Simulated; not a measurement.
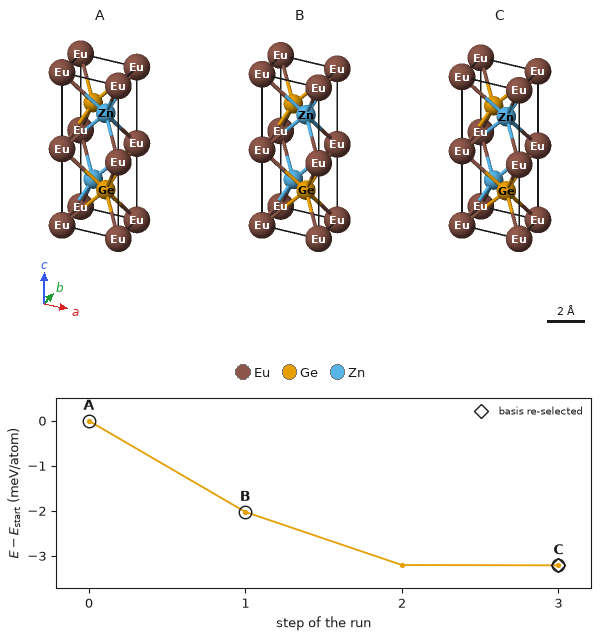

Frames of a relaxation of crystalline EuZnGe (built on the EuZnGe-type type) (coarse preliminary run), marked on the history of the run. The picture is a ball-and-stick view of the cell of the calculation, seen slightly off an axis.

The calculation used DFT PBE+U, scalar-relativistic, plane waves, PAW. Settings: plane-wave cutoff 420 eV; k-point mesh 6 × 6 × 2; occupations gaussian; smearing width 0.05 eV; U Eu 6.0 eV; collinear spin; cell relaxed at fixed volume; force threshold 0.04 eV/Å; at most 40 steps.

What happens along the run?

The atoms keep their places relative to the cell (all moves are under 0.005 Å). The drawn cell changes at constant volume: a = b 4.280 → 4.342 Å (+1.4 %), c 8.662 → 8.418 Å (−2.8 %). Near-neighbour distances that change, for instance: Ge–Zn 2.471 → 2.507 Å, Eu–Ge 3.286 → 3.273 Å, Eu–Zn 3.286 → 3.273 Å. The space group stays P6_3/mmc (No. 194). The energy falls by 3.2 meV per atom in 2 accepted moves (3 points after the start). All forces vanish by symmetry, so only the cell relaxes. The pressure goes from 2.88 to 2.15 GPa. The SCF was repeated once at an unchanged geometry on a basis and grid sized afresh for the cell, which shifted the energy by less than 0.05 meV per atom at most. The run took 19 s on 4 threads of Arm Neoverse V2, on a shared host, peak memory 0.77 GiB. From step 0 to 1: energy −2.0 meV per atom. From step 1 to 3: energy −1.2 meV per atom.
